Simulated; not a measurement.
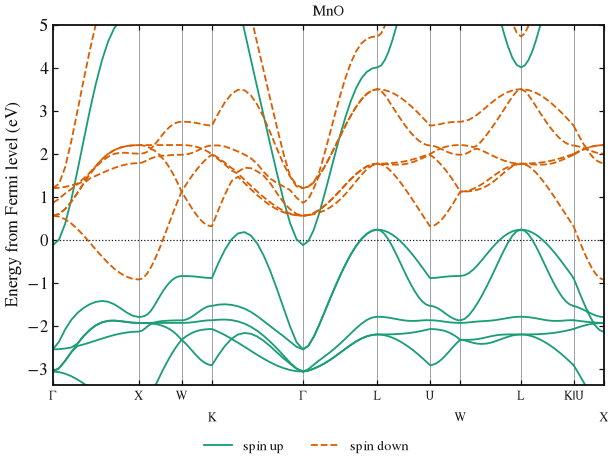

Band structure. Energies are counted from the Fermi level.

> Which Bravais lattice do the labels of the path belong to?

A face-centred cubic lattice: the path Γ–X–W–K–Γ–L–U–W–L–K|U–X runs through the special points of its Brillouin zone.

The material is rocksalt MnO, space group Fm-3m (No. 225), 2 atoms in the primitive cell; cubic a = 4.448 Å.

Computed with an electronic-structure code: BLYP, built-in PAW, collinear spin, ferromagnetic start, no spin-orbit coupling, 10×10×10 k mesh, 420 eV cutoff, Fermi-Dirac smearing of 0.05 eV.

> Does this material conduct, going by its bands?

A metal: 3 spin-up and 1 spin-down bands cross the Fermi level along this path.

> On which lines of the path do bands cross the Fermi level?

Bands cross the Fermi level on Γ–X, X–W, K–Γ, Γ–L, L–U, W–L, L–K and U–X, and not on W–K and U–W.

The run ends ferromagnetic, with 4.71 μB a cell. A cell with one magnetic atom can't hold antiferromagnetic order, which such compounds often take. Semilocal functionals often make such compounds metallic where correlation or magnetic order opens a gap, which also shifts bond lengths. The PAW data sets were made with another functional. The cell is at 4 GPa in this functional. The cell is a database's computed one.

The BLYP band structure behind this (2 atoms in its input) took 4 s on 2 threads of Intel Xeon Platinum 8259CL (Skylake/Cascade Lake), with a peak memory of 0.38 GiB. The command was `dft run input.yaml --threads 2 --pin off --max-ram 5632MiB --backend cpu --events-out ev --progress --plain --runs-dir out`. The host was shared with other jobs. The program was a development build.
